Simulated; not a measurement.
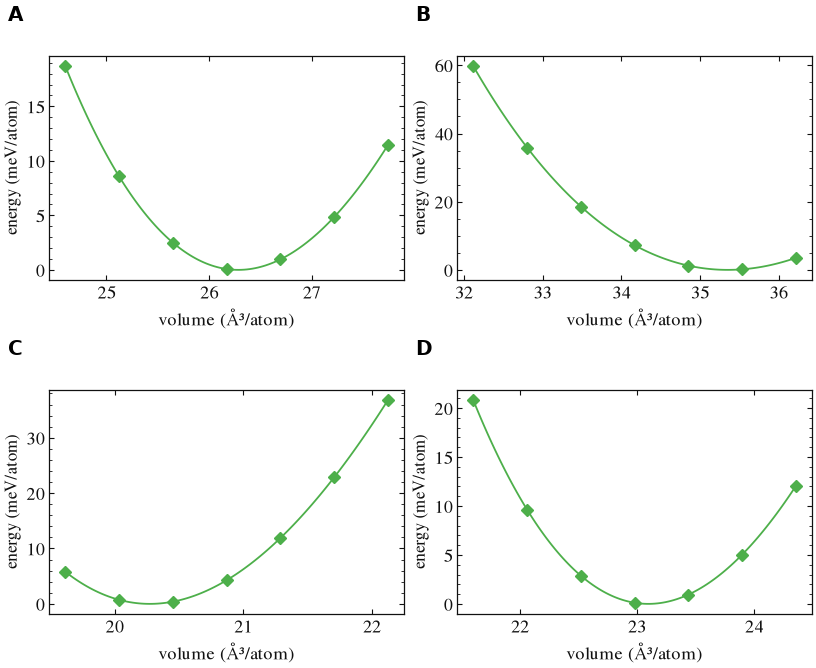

Each panel shows the energy against volume for one of these solids: CaS, Fm-3m (No. 225); CdS, Fm-3m (No. 225); LaSb, Fm-3m (No. 225); MgSe, F-43m (No. 216).

Method: all-electron LAPW DFT, no spin polarisation; energies at scaled volumes of the given cell, shape and fractions fixed, counted from the fit's minimum, third-order Birch-Murnaghan fit. Level: r2SCAN.

**Which panel belongs to which solid?**

A is MgSe (energy from 0.07 meV/atom to 18.68 meV/atom, V0 26.28 Å³/atom, B0 49.7 GPa); B is LaSb (energy from 0.17 meV/atom to 59.72 meV/atom, V0 35.35 Å³/atom, B0 55.2 GPa); C is CdS (energy from 0.40 meV/atom to 36.75 meV/atom, V0 20.27 Å³/atom, B0 82.3 GPa); D is CaS (energy from 0.11 meV/atom to 20.80 meV/atom, V0 23.1 Å³/atom, B0 61.3 GPa).

Timing: 4 timed runs behind this (r2SCAN equation of state; inputs of 2 atoms) took 29 to 95 s of wall time each, on 1 to 2 threads of various AMD EPYC and Intel Xeon processors. The hosts were shared, and the program was a development build.
